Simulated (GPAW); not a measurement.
System: wurtzite MgSe, space group P6_3mc, 4 atoms in the cell.

```cif
data_structure
_symmetry_space_group_name_H-M 'P6_3mc'
_symmetry_Int_Tables_number 186
_cell_length_a 4.2215
_cell_length_b 4.2215
_cell_length_c 6.8167
_cell_angle_alpha 90.000
_cell_angle_beta 90.000
_cell_angle_gamma 120.000
_cell_volume 105.20
loop_
_atom_site_label
_atom_site_type_symbol
_atom_site_symmetry_multiplicity
_atom_site_Wyckoff_symbol
_atom_site_fract_x
_atom_site_fract_y
_atom_site_fract_z
_atom_site_occupancy
Se1 Se 2 b 0.33333 0.66667 0.37669 1
Mg1 Mg 2 b 0.33333 0.66667 0.99831 1
```

Level of theory: PBEsol, PAW data sets generated in the run's folder for this functional, no spin polarisation, no spin-orbit coupling, 6×6×3 k mesh, 800 eV cutoff, Fermi-Dirac smearing of 0.05 eV; code GPAW.

Predict the main features of the band structure. The path is Γ–M–K–Γ–A–L–H–A|L–M|K–H.

The bands leave a gap. The gap along this path is 2.53 eV and direct: both edges lie at Γ. The top valence level at Γ is a single band, not degenerate (spin aside). The next level lies only 0.06 eV lower. The top valence band spans 1.4 eV and the lowest conduction band 2.7 eV. The direct gaps are 5.50 eV at H, 4.37 eV at A and 4.79 eV at L.

Spin-orbit coupling is left out, which matters for Se. LDA, GGA and most meta-GGA functionals understate gaps. The usual form of MgSe is rocksalt.

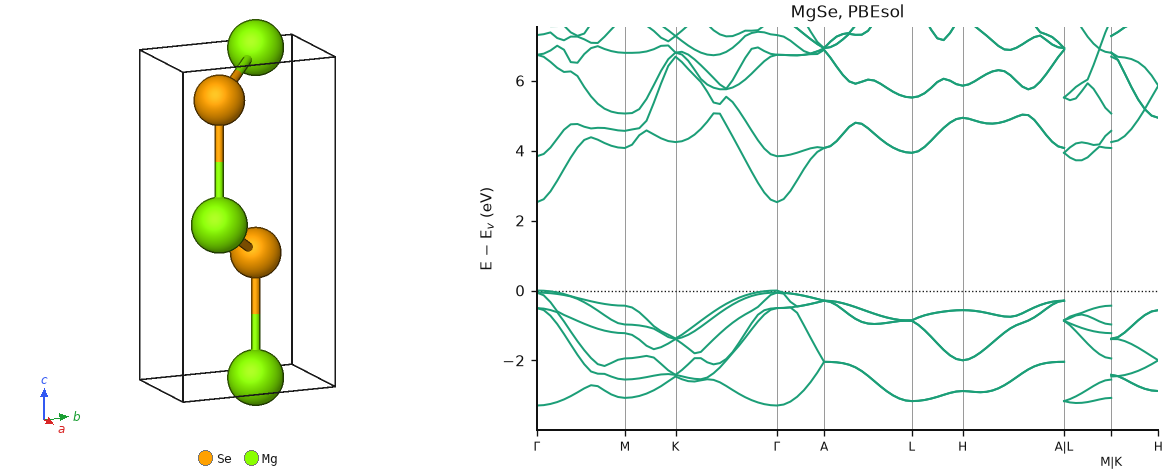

Band structure, beside the structure. Energies are counted from the top of the valence band.

The PBEsol band structure behind this (4 atoms in its input) took 4.8 min of wall time on one thread of Intel Xeon at 2.7 GHz. The host was shared with other jobs, which can slow a run.
